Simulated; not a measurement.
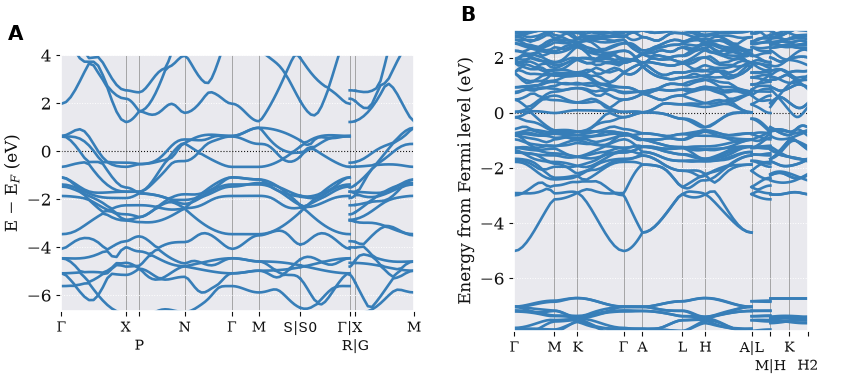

Two computed band structures (energies from the Fermi level, put mid-gap where there is a gap).

Match each plot to its system.
1. Ti3O, space group P-31c (No. 163), 16 atoms in the cell; r2SCAN, the program
2. TlNi2S2, space group I4/mmm (No. 139), 5 atoms in the cell; PBEsol, no spin polarisation, the program

A is 2 (TlNi2S2: metal, path Γ–X–P–N–Γ–M–S|S0–Γ|X–R|G–M); B is 1 (Ti3O: metal, path Γ–M–K–Γ–A–L–H–A|L–M|H–K–H2).

Cost: of two timed runs behind this, the shorter took 60 s of wall time and the longer 5 min, on 2 to 4 threads of Intel Xeon 6975P-C (Granite Rapids) or Intel Xeon at 2.5 GHz (Skylake/Cascade Lake). Shared hosts; development build.
